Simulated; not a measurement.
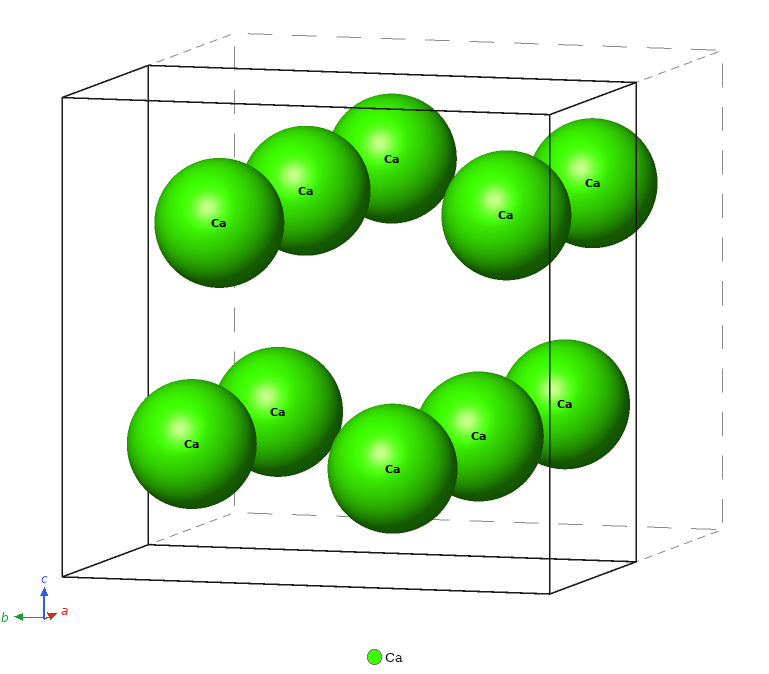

Crystal structure, spheres-only style, seen from a general direction. A 2×1×1 array of cells is drawn; the conventional unit cell has the solid edges.

Ca, space group Cmcm (No. 63), a = 3.98 Å, b = 6.89 Å, c = 6.52 Å, α = 90.00°, β = 90.00°, γ = 90.00°.

Level of theory and settings: unnamed code, DFT r2SCAN, scalar-relativistic, plane waves, PAW, a cutoff energy of 500 eV, k-points about 0.15 Å⁻¹ apart, Gaussian smearing of 0.15 eV, no spin polarisation.

### How large a gap does the method give, if there is one?

No gap: in this calculation bands cross the Fermi level.

### Give the pressure and its sign.

The computed pressure is -0.5 GPa (stretched: it would shrink).

The structure comes from a measured structure from the Crystallography Open Database. The cell was then strained or its atoms displaced on purpose. The program was used for an electronic-structure calculation on it.

The r2SCAN single point behind this (2 atoms in its input) needed 50 s on one thread of Arm Neoverse V1, with a peak memory of 0.7 GiB. The host was shared with other jobs. The program was a development build.
